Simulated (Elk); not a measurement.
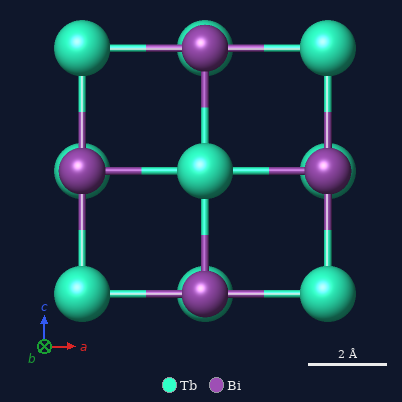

We look at a ball-and-stick model of the crystal along the b axis. The edges of the conventional unit cell are marked.

Cell parameters: a = 6.33 Å, b = 6.33 Å, c = 6.33 Å, α = 90.00°, β = 90.00°, γ = 90.00°.

The composition is TbBi.

> What kind of lattice is this?

Face-centred cubic.

> Which atoms are bonded to Bi?

Each Bi has six Tb in an octahedral arrangement at about 3.2 Å.

> What kind of network do the bonds form?

The bonds build a three-dimensional framework.

The structure comes from a structure listed in the Materials Project. Earlier steps of the study may have refined or changed the cell and positions. It went into a calculation with Elk.

Run time: the Elk run behind this (2 atoms in its input) took 2 min (wall time) on one thread (processor not recorded).
